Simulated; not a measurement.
Run report: Ir16O, geometry relaxation (part 1 of 3)

The run: geometry relaxation of Ir16O (slab, 17 atoms in the cell). Method and program: DFT PBE+D3(BJ), scalar-relativistic, plane waves, PAW, no spin polarisation.

The structure derives from an entry of the Crystallography Open Database. The input holds or restrains some coordinates. Figures and captions count atoms from 1; the log counts them from 0 in places.

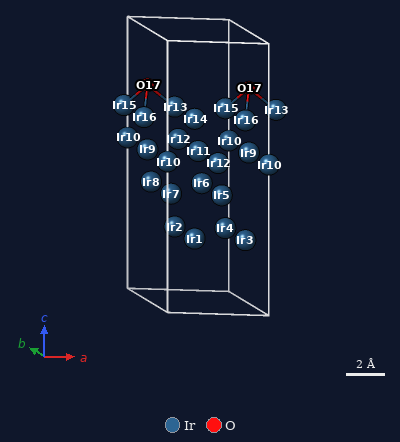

Figure 1. The starting structure (ball-and-stick view of the cell of the calculation, with the vacuum cut short, seen slightly off an axis; atoms are numbered from 1 in the order of the input). An atom can appear more than once, as a periodic image.

**Input**
```yaml
crystal:
  lattice:
    - [5.4313533143, 0.0, 0.0]
    - [-2.7156766571, 4.7036899471, 0.0]
    - [0.0, 0.0, 25.6520221164]
  atoms:
    - { symbol: Ir, position: [0.3333333333, 0.1666666667, 0.331357893] }
    - { symbol: Ir, position: [0.3333333333, 0.6666666667, 0.331357893] }
    - { symbol: Ir, position: [0.8333333333, 0.1666666667, 0.331357893] }
    - { symbol: Ir, position: [0.8333333333, 0.6666666667, 0.331357893] }
    - { symbol: Ir, position: [0.6666666667, 0.3333333333, 0.41779711] }
    - { symbol: Ir, position: [0.6666666667, 0.8333333333, 0.41779711] }
    - { symbol: Ir, position: [0.1666666667, 0.3333333333, 0.41779711] }
    - { symbol: Ir, position: [0.1666666667, 0.8333333333, 0.41779711] }
    - { symbol: Ir, position: [0.0, 0.5, 0.5030025083] }
    - { symbol: Ir, position: [0.0, 0.0, 0.5030025083] }
    - { symbol: Ir, position: [0.5, 0.5, 0.5030025083] }
    - { symbol: Ir, position: [0.5, 0.0, 0.5030025083] }
    - { symbol: Ir, position: [0.3333333333, 0.6666666667, 0.5883005966] }
    - { symbol: Ir, position: [0.3333333333, 0.1666666667, 0.5883005966] }
    - { symbol: Ir, position: [0.8333333333, 0.6666666667, 0.5883005966] }
    - { symbol: Ir, position: [0.8333333333, 0.1666666667, 0.5883005966] }
    - { symbol: O, position: [0.0, 0.5, 0.6413178595] }
basis:
  ecutwfc: 420
kpoints:
  mp_grid: { grid: [6, 6, 1] }
hamiltonian:
  xc: pbe
  dispersion: d3bj
scf:
  occupations: { method: gaussian, width: 0.1 }
output:
  forces: true
  eigenvalues: true
  write_density: true
  write_potential: true
  elf: true
  volumetric_format: npy
relax:
  adjacent_minimum: "off"
  f_tol: 0.03
  max_steps: 70
  constraints: [{ sites: [0, 1, 2, 3, 4, 5, 6, 7] }]
efield:
  axis: 3
  dipole_correction: true
```

Launched with:
```bash
dft run input.yaml --threads 4 --pin off --max-ram 10240MiB --backend cpu --events-out ev --progress --plain --runs-dir out
```

**Output**
```
Engine: dft, x86_64-unknown-linux-gnu
Pseudopotentials: kind: paw
Pseudopotential: Ir, paw, valence charge 17, recommended cutoff 420 eV (normal), Ir.paw
Pseudopotential: O, paw, valence charge 6, recommended cutoff 420 eV (normal), O.paw
Functional definition: PBE
  parameter kappa = 0.804
  parameter beta = 0.06672455060314922
  exchange = pbe_x(kappa = kappa, mu = beta*pi^2/3)
  correlation = pbe_c(beta = beta)
Crystal: 17 atoms, lattice volume = 655.343 Å³
Basis set: ecut = 420 eV, 12763 PW (Γ), exchange–correlation on 80×80×360 points (8 copies of the dense FFT grid, shifted against one another)
Bands: 167, of which v1, the nominal top of the filled ones, is band 139 counted from 1 (138 counted from 0)
Symmetry: 6 space group operations
Space group: P3m1 (ITA 156), of the structure as read, at distance tolerance 8.7e-5 Å
k-points: 7 of 36 (time reversal used)
Non-local potential: Ir, projectors of the file, l = 0: 3, l = 1: 2, l = 2: 2, l = 3: 1
Non-local potential: O, projectors of the file, l = 0: 2, l = 1: 2, l = 2: 1
PAW form: soft (Blöchl's): semilocal exchange-correlation on the pseudo side does not see the compensation charge
PAW one-centre angular grid: Ir, 590 points (default); XC on 64 Gauss nodes
PAW one-centre angular grid: O, 110 points (default); XC on 64 Gauss nodes
Initial density: superposition of atomic densities (neutral atoms: chi_scale 0, normalization atom), corrected by the library's trained network
Initial wavefunctions: pseudopotential atomic-orbital guess
Functional: x = pbe(κ = 0.804, μ = 0.2195149727645171), c = pbe(β = 0.06672455060314922)
SCF iter   1: F=—  HF=-191532.977428 eV  |F-HF|=—  |Δ(HF+E_count)|=         —  Δρ=7.12e-3  dr2=1.37e0  ethr=1.77e-3  p=-0.047 e·Å  D=-1.30e-2 V/Å  ΔV_dip=0.33 eV  dr2_dipole=1.03e-1  V_vac-E_F(+/−)=5.52/5.19 eV  ⟨swp⟩=8.0  Hψ=5324  notcnv=0  defer=13
efield: sawtooth ramp at fractional position 0.9363 (placed from the atoms, in the widest stretch of the axis that holds none; the zero of the levels goes with the place), width 0.1000; the density the first Hamiltonian is built on has a dipole p = -0.047 e·Å; the dipole correction subtracts the counter field D = -1.30e-2 V/Å, which shifts the + side's vacuum level by +0.33 eV against the − side's; the planar-averaged density in the ramp window peaks in size at 2.7e-5 e/Å³
preconditioner: auto → LDOS  [metal: Δε(μ)=0.011 eV  Ē_g=6.500 eV  σ=0.100 eV  W_gap=0.06  n_scr=126 (ndim 8)  ℏωp=17.8 eV  f_vac=0.592  D(μ)=19.52/eV (n_scr^D=114)  β→1.0]
SCF iter   2: F=—  HF=-191532.964779 eV  |F-HF|=—  |Δ(HF+E_count)|=   1.26e-2  Δρ=3.13e-3  dr2=8.87e-2  ethr=4.93e-4  p=-0.040 e·Å  D=-1.12e-2 V/Å  ΔV_dip=0.29 eV  dr2_dipole=8.94e-4  V_vac-E_F(+/−)=5.76/5.48 eV  ⟨swp⟩=1.7  Hψ=1634  notcnv=0  defer=59
SCF iter   3: F=—  HF=-191532.952135 eV  |F-HF|=—  |Δ(HF+E_count)|=   1.26e-2  Δρ=1.37e-3  dr2=3.77e-2  ethr=3.19e-5  p=-0.034 e·Å  D=-9.29e-3 V/Å  ΔV_dip=0.24 eV  dr2_dipole=5.32e-4  V_vac-E_F(+/−)=5.72/5.49 eV  ⟨swp⟩=2.9  Hψ=1940  notcnv=0  defer=59
SCF iter   4: F=—  HF=-191532.949010 eV  |F-HF|=—  |Δ(HF+E_count)|=   3.12e-3  Δρ=4.58e-4  dr2=4.90e-3  ethr=1.36e-5  p=-0.035 e·Å  D=-9.55e-3 V/Å  ΔV_dip=0.25 eV  dr2_dipole=1.06e-5  V_vac-E_F(+/−)=5.73/5.49 eV  ⟨swp⟩=2.0  Hψ=1537  notcnv=0  defer=59
SCF iter   5: F=—  HF=-191532.949391 eV  |F-HF|=—  |Δ(HF+E_count)|=   3.81e-4  Δρ=1.60e-4  dr2=4.50e-4  ethr=1.76e-6  p=-0.034 e·Å  D=-9.46e-3 V/Å  ΔV_dip=0.24 eV  dr2_dipole=1.65e-5  V_vac-E_F(+/−)=5.74/5.49 eV  ⟨swp⟩=2.3  Hψ=1661  notcnv=0  defer=50
SCF iter   6: F=—  HF=-191532.949422 eV  |F-HF|=—  |Δ(HF+E_count)|=   3.12e-5  Δρ=6.92e-5  dr2=7.51e-5  ethr=1.62e-7  p=-0.034 e·Å  D=-9.35e-3 V/Å  ΔV_dip=0.24 eV  dr2_dipole=1.90e-6  V_vac-E_F(+/−)=5.74/5.50 eV  ⟨swp⟩=2.0  Hψ=1537  notcnv=0  defer=50
SCF iter   7: F=-191532.949427 eV  HF=-191532.949429 eV  |F-HF|=2.21e-6  |Δ(HF+E_count)|=   6.38e-6  Δρ=2.39e-5  dr2=7.08e-6  ethr=8.09e-9  p=-0.034 e·Å  D=-9.35e-3 V/Å  ΔV_dip=0.24 eV  dr2_dipole=2.66e-8  V_vac-E_F(+/−)=5.73/5.49 eV  ⟨swp⟩=24.6  Hψ=12235  notcnv=0
SCF 1 converged in 7 iterations: F = -191532.949427 eV  dr2 = 7.08e-6
  greatest PAW one-centre occupation: 1.000 electrons in one spin orbital (limit 2), on the Ir atom at site 11 (counted from 0), in its partial waves of l = 0
relax step   1: F+E_penalty+E_count = -191532.94942661 eV  Δ(F+E_penalty+E_count) = +0.000e0 eV  max|allowed force component| = 1.024e0 eV/Å  Δτ_max = 0.0000 Å  (7 SCF iters, dr2 threshold 2.25e-5 eV, accepted)
Initial density: handed on by an earlier stage of this run
Initial wavefunctions: those handed on with the density
iter 1 solved again at ethr=1.95e-4 eV; its pass at ethr=3.10e-3 eV (dr2=5.42e-1 eV) is discarded
SCF iter   1: F=—  HF=-191533.040758 eV  |F-HF|=—  |Δ(HF+E_count)|=         —  Δρ=8.02e-3  dr2=6.16e-1  ethr=1.95e-4  p=-0.034 e·Å  D=-9.35e-3 V/Å  ΔV_dip=0.24 eV  dr2_dipole=1.34e-1  V_vac-E_F(+/−)=5.75/5.51 eV  ⟨swp⟩=2.0  Hψ=4175  notcnv=0  defer=98
efield: sawtooth ramp at fractional position 0.9363 (handed on by an earlier solve), width 0.1000; the density the first Hamiltonian is built on has a dipole p = -0.034 e·Å; the dipole correction subtracts the counter field D = -9.35e-3 V/Å, which shifts the + side's vacuum level by +0.24 eV against the − side's; the planar-averaged density in the ramp window peaks in size at 1.1e-6 e/Å³
eigensolver tolerance schedule calibrated: the retry pair's looser diagonalisation under-reported the residual by θ = 0.12 (0.10/decade); ethr = c·dr2/N_el runs at the constant in force after the calibration composes with the one it found (an armed cap, an earlier calibration), c = 1.0e-1
preconditioner: auto → LDOS  [metal: Δε(μ)=0.035 eV  Ē_g=6.451 eV  σ=0.100 eV  W_gap=0.19  n_scr=126 (ndim 8)  ℏωp=17.8 eV  f_vac=0.589  D(μ)=18.10/eV (n_scr^D=108)  β→1.0]
SCF iter   2: F=—  HF=-191533.018315 eV  |F-HF|=—  |Δ(HF+E_count)|=   2.24e-2  Δρ=2.92e-3  dr2=1.07e-1  ethr=1.95e-4  p=-0.048 e·Å  D=-1.33e-2 V/Å  ΔV_dip=0.34 eV  dr2_dipole=1.93e-3  V_vac-E_F(+/−)=5.81/5.47 eV  ⟨swp⟩=2.0  Hψ=1665  notcnv=0  defer=98
SCF iter   3: F=—  HF=-191533.012102 eV  |F-HF|=—  |Δ(HF+E_count)|=   6.21e-3  Δρ=1.81e-3  dr2=5.83e-2  ethr=3.86e-5  p=-0.031 e·Å  D=-8.45e-3 V/Å  ΔV_dip=0.22 eV  dr2_dipole=1.22e-3  V_vac-E_F(+/−)=5.71/5.49 eV  ⟨swp⟩=2.3  Hψ=1947  notcnv=0  defer=98
SCF iter   4: F=—  HF=-191533.000319 eV  |F-HF|=—  |Δ(HF+E_count)|=   1.18e-2  Δρ=7.23e-4  dr2=4.63e-3  ethr=2.10e-5  p=-0.034 e·Å  D=-9.31e-3 V/Å  ΔV_dip=0.24 eV  dr2_dipole=4.78e-4  V_vac-E_F(+/−)=5.73/5.49 eV  ⟨swp⟩=2.1  Hψ=1714  notcnv=0  defer=100
SCF iter   5: F=—  HF=-191532.999342 eV  |F-HF|=—  |Δ(HF+E_count)|=   9.77e-4  Δρ=2.68e-4  dr2=1.31e-3  ethr=1.66e-6  p=-0.035 e·Å  D=-9.74e-3 V/Å  ΔV_dip=0.25 eV  dr2_dipole=1.31e-4  V_vac-E_F(+/−)=5.73/5.48 eV  ⟨swp⟩=2.3  Hψ=1993  notcnv=0  defer=100
SCF iter   6: F=—  HF=-191532.999189 eV  |F-HF|=—  |Δ(HF+E_count)|=   1.53e-4  Δρ=8.28e-5  dr2=8.97e-5  ethr=4.69e-7  p=-0.035 e·Å  D=-9.73e-3 V/Å  ΔV_dip=0.25 eV  dr2_dipole=6.15e-6  V_vac-E_F(+/−)=5.73/5.49 eV  ⟨swp⟩=2.0  Hψ=1570  notcnv=0  defer=100
SCF iter   7: F=-191532.999196 eV  HF=-191532.999197 eV  |F-HF|=6.18e-7  |Δ(HF+E_count)|=   7.99e-6  Δρ=2.81e-5  dr2=6.85e-6  ethr=2.36e-8  p=-0.035 e·Å  D=-9.78e-3 V/Å  ΔV_dip=0.25 eV  dr2_dipole=1.31e-9  V_vac-E_F(+/−)=5.74/5.48 eV  ⟨swp⟩=24.1  Hψ=13772  notcnv=0
SCF 2 converged in 7 iterations: F = -191532.999196 eV  dr2 = 6.85e-6
  greatest PAW one-centre occupation: 1.000 electrons in one spin orbital (limit 2), on the Ir atom at site 6 (counted from 0), in its partial waves of l = 0
relax step   2: F+E_penalty+E_count = -191532.99919598 eV  Δ(F+E_penalty+E_count) = -4.977e-2 eV  max|allowed force component| = 6.054e-1 eV/Å  Δτ_max = 0.1183 Å  (7 SCF iters, dr2 threshold 6.56e-5 eV, accepted)
SCF iter   1: F=—  HF=-191533.070547 eV  |F-HF|=—  |Δ(HF+E_count)|=         —  Δρ=4.92e-3  dr2=3.22e-1  ethr=7.02e-4  p=-0.035 e·Å  D=-9.78e-3 V/Å  ΔV_dip=0.25 eV  dr2_dipole=9.76e-2  V_vac-E_F(+/−)=5.72/5.47 eV  ⟨swp⟩=3.3  Hψ=2122  notcnv=0  defer=104
efield: sawtooth ramp at fractional position 0.9363 (handed on by an earlier solve), width 0.1000; the density the first Hamiltonian is built on has a dipole p = -0.035 e·Å; the dipole correction subtracts the counter field D = -9.78e-3 V/Å, which shifts the + side's vacuum level by +0.25 eV against the − side's; the planar-averaged density in the ramp window peaks in size at 1.9e-6 e/Å³
preconditioner: auto → LDOS  [metal: Δε(μ)=0.026 eV  Ē_g=6.515 eV  σ=0.100 eV  W_gap=0.15  n_scr=126 (ndim 8)  ℏωp=17.8 eV  f_vac=0.591  D(μ)=18.69/eV (n_scr^D=108)  β→1.0]
SCF iter   2: F=—  HF=-191533.055118 eV  |F-HF|=—  |Δ(HF+E_count)|=   1.54e-2  Δρ=1.54e-3  dr2=2.11e-2  ethr=1.16e-4  p=-0.018 e·Å  D=-5.10e-3 V/Å  ΔV_dip=0.13 eV  dr2_dipole=5.54e-4  V_vac-E_F(+/−)=5.62/5.49 eV  ⟨swp⟩=2.0  Hψ=1910  notcnv=0  defer=105
SCF iter   3: F=—  HF=-191533.056133 eV  |F-HF|=—  |Δ(HF+E_count)|=   1.02e-3  Δρ=9.53e-4  dr2=1.39e-2  ethr=7.59e-6  p=-0.029 e·Å  D=-8.01e-3 V/Å  ΔV_dip=0.21 eV  dr2_dipole=7.64e-4  V_vac-E_F(+/−)=5.68/5.48 eV  ⟨swp⟩=3.0  Hψ=2154  notcnv=0  defer=105
SCF iter   4: F=—  HF=-191533.052887 eV  |F-HF|=—  |Δ(HF+E_count)|=   3.25e-3  Δρ=2.51e-4  dr2=1.46e-3  ethr=5.00e-6  p=-0.025 e·Å  D=-6.86e-3 V/Å  ΔV_dip=0.18 eV  dr2_dipole=1.44e-4  V_vac-E_F(+/−)=5.66/5.48 eV  ⟨swp⟩=2.4  Hψ=1861  notcnv=0  defer=105
SCF iter   5: F=—  HF=-191533.052755 eV  |F-HF|=—  |Δ(HF+E_count)|=   1.32e-4  Δρ=8.64e-5  dr2=9.00e-5  ethr=5.26e-7  p=-0.025 e·Å  D=-7.00e-3 V/Å  ΔV_dip=0.18 eV  dr2_dipole=6.80e-6  V_vac-E_F(+/−)=5.66/5.48 eV  ⟨swp⟩=2.6  Hψ=1780  notcnv=0  defer=105
SCF iter   6: F=-191533.052764 eV  HF=-191533.052769 eV  |F-HF|=5.14e-6  |Δ(HF+E_count)|=   1.42e-5  Δρ=4.17e-5  dr2=1.63e-5  ethr=8.24e-9  p=-0.025 e·Å  D=-6.99e-3 V/Å  ΔV_dip=0.18 eV  dr2_dipole=9.95e-8  V_vac-E_F(+/−)=5.66/5.48 eV  ⟨swp⟩=24.1  Hψ=13847  notcnv=0
SCF 3 converged in 6 iterations: F = -191533.052764 eV  dr2 = 1.63e-5
relax step   3: F+E_penalty+E_count = -191533.05276422 eV  Δ(F+E_penalty+E_count) = -5.357e-2 eV  max|allowed force component| = 1.763e-1 eV/Å  Δτ_max = 0.0798 Å  (6 SCF iters, dr2 threshold 2.29e-5 eV, accepted)
SCF iter   1: F=—  HF=-191533.070274 eV  |F-HF|=—  |Δ(HF+E_count)|=         —  Δρ=2.40e-3  dr2=5.09e-2  ethr=1.85e-4  p=-0.025 e·Å  D=-6.99e-3 V/Å  ΔV_dip=0.18 eV  dr2_dipole=1.13e-2  V_vac-E_F(+/−)=5.65/5.48 eV  ⟨swp⟩=2.1  Hψ=2023  notcnv=0  defer=96
efield: sawtooth ramp at fractional position 0.9363 (handed on by an earlier solve), width 0.1000; the density the first Hamiltonian is built on has a dipole p = -0.025 e·Å; the dipole correction subtracts the counter field D = -6.99e-3 V/Å, which shifts the + side's vacuum level by +0.18 eV against the − side's; the planar-averaged density in the ramp window peaks in size at 1.8e-6 e/Å³
preconditioner: auto → LDOS  [metal: Δε(μ)=0.031 eV  Ē_g=6.513 eV  σ=0.100 eV  W_gap=0.17  n_scr=126 (ndim 8)  ℏωp=17.8 eV  f_vac=0.591  D(μ)=18.28/eV (n_scr^D=108)  β→1.0]
SCF iter   2: F=—  HF=-191533.068622 eV  |F-HF|=—  |Δ(HF+E_count)|=   1.65e-3  Δρ=1.25e-3  dr2=1.85e-2  ethr=1.83e-5  p=-0.017 e·Å  D=-4.64e-3 V/Å  ΔV_dip=0.12 eV  dr2_dipole=8.08e-4  V_vac-E_F(+/−)=5.59/5.47 eV  ⟨swp⟩=3.0  Hψ=2150  notcnv=0  defer=99
SCF iter   3: F=—  HF=-191533.065291 eV  |F-HF|=—  |Δ(HF+E_count)|=   3.33e-3  Δρ=5.08e-4  dr2=5.46e-3  ethr=6.65e-6  p=-0.017 e·Å  D=-4.65e-3 V/Å  ΔV_dip=0.12 eV  dr2_dipole=4.51e-4  V_vac-E_F(+/−)=5.59/5.47 eV  ⟨swp⟩=2.7  Hψ=2202  notcnv=0  defer=99
SCF iter   4: F=—  HF=-191533.064397 eV  |F-HF|=—  |Δ(HF+E_count)|=   8.94e-4  Δρ=2.08e-4  dr2=7.91e-4  ethr=1.97e-6  p=-0.017 e·Å  D=-4.74e-3 V/Å  ΔV_dip=0.12 eV  dr2_dipole=1.40e-4  V_vac-E_F(+/−)=5.60/5.48 eV  ⟨swp⟩=2.4  Hψ=1629  notcnv=0  defer=99
SCF iter   5: F=—  HF=-191533.065070 eV  |F-HF|=—  |Δ(HF+E_count)|=   6.74e-4  Δρ=6.96e-5  dr2=8.78e-5  ethr=2.85e-7  p=-0.017 e·Å  D=-4.61e-3 V/Å  ΔV_dip=0.12 eV  dr2_dipole=5.37e-6  V_vac-E_F(+/−)=5.59/5.47 eV  ⟨swp⟩=2.1  Hψ=1647  notcnv=0  defer=99
SCF iter   6: F=—  HF=-191533.065067 eV  |F-HF|=—  |Δ(HF+E_count)|=   3.54e-6  Δρ=3.18e-5  dr2=6.85e-6  ethr=3.16e-8  p=-0.017 e·Å  D=-4.58e-3 V/Å  ΔV_dip=0.12 eV  dr2_dipole=6.60e-9  V_vac-E_F(+/−)=5.59/5.48 eV  ⟨swp⟩=3.0  Hψ=2032  notcnv=0  defer=99
SCF iter   7: F=-191533.065072 eV  HF=-191533.065072 eV  |F-HF|=4.72e-7  |Δ(HF+E_count)|=   5.27e-6  Δρ=1.04e-5  dr2=1.35e-6  ethr=9.47e-10  p=-0.017 e·Å  D=-4.58e-3 V/Å  ΔV_dip=0.12 eV  dr2_dipole=6.96e-8  V_vac-E_F(+/−)=5.59/5.48 eV  ⟨swp⟩=21.7  Hψ=11331  notcnv=0
SCF 4 converged in 7 iterations: F = -191533.065072 eV  dr2 = 1.35e-6
  greatest PAW one-centre occupation: 1.000 electrons in one spin orbital (limit 2), on the Ir atom at site 7 (counted from 0), in its partial waves of l = 0
relax step   4: F+E_penalty+E_count = -191533.06507227 eV  Δ(F+E_penalty+E_count) = -1.231e-2 eV  max|allowed force component| = 7.410e-2 eV/Å  Δτ_max = 0.0369 Å  (7 SCF iters, dr2 threshold 2.63e-6 eV, accepted)
```

The PBE+D3(BJ) relaxation behind this (17 atoms in its input) took 77 s of wall time on 4 threads of Intel Xeon Platinum 8488C (Sapphire Rapids), with a peak memory of 2.4 GiB. The host was shared, so the time is rough. The program was a development build.
